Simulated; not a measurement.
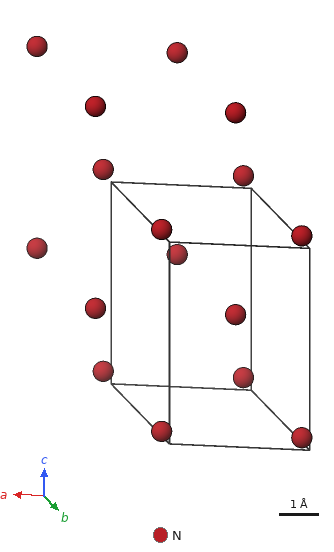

Reference structure: a symmetric starting cell of N. A ball-and-stick model of the cell of the calculation, repeated 2 × 2 × 2 with one cell outlined, seen from a free direction.

Level of theory: DFT r2SCAN, scalar-relativistic, plane waves, PAW. Settings: plane-wave cutoff 500 eV; k-point mesh 15 × 15 × 8; occupations gaussian; smearing width 0.1 eV; no spin polarisation.

Change: All lengths are scaled by +3.0 % (volume +9.3 %), the atoms keeping their fractional coordinates. No relaxation follows. The starting cell wasn't computed here and needn't be at equilibrium, so the pressure needn't be due to the change alone.

**Predict the response.**

The pressure is −6.6 GPa (not all of it need come from the change, since the unchanged cell can be under pressure at this level too). All forces vanish by symmetry. The space group stays P6_3/mmc (No. 194).

Drawn alike, the variant:

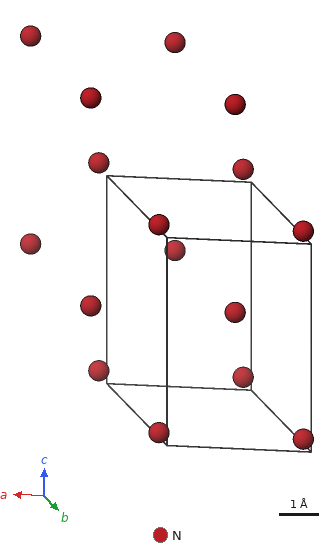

Time and hardware: the r2SCAN single point behind this (2 atoms in its input) needed 25 s on one thread (processor not recorded). The command was `dft run input.yaml --threads 1 --pin off --max-ram 1331MiB --backend cpu --events-out ev --progress --plain --runs-dir out`. The program was a development build.
